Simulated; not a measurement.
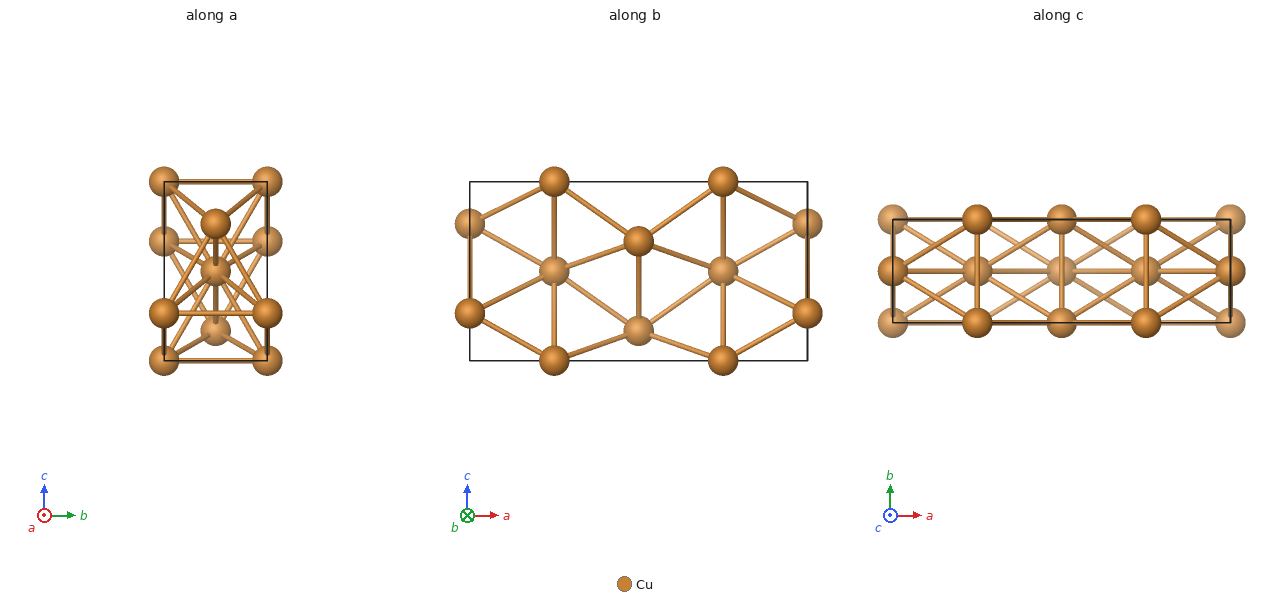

An orthographic ball-and-stick view of the structure, along the a axis, along the b axis and along the c axis. Lines trace the edges of the conventional unit cell.

The lattice constants are a = 8.235 Å, b = 2.520 Å, c = 4.364 Å, α = 90.00°, β = 90.00°, γ = 90.00°.

The composition is Cu.

> To which lattice type does it belong?

Base-centred orthorhombic.

> What is the Hermann-Mauguin symbol of the space group?

Amm2 (No. 38), with Cu on 4c, Cu on 2a and Cu on 2b.

The model was built from a structure listed in the Materials Project. The cell was then strained or its atoms displaced on purpose. An electronic-structure calculation with the program was run on it.

At this level of theory the run's own cell isn't at rest (force components up to 0.6 eV/Å), so its distances can differ from those at equilibrium, the more so the softer the solid.

Time and hardware: the PBEsol single point behind this (4 atoms in its input) took 54 s on 2 threads of Intel Xeon Platinum 8259CL (Skylake/Cascade Lake), with a peak memory of 1.2 GiB. The host was shared, so the time is rough. The program was a development build.
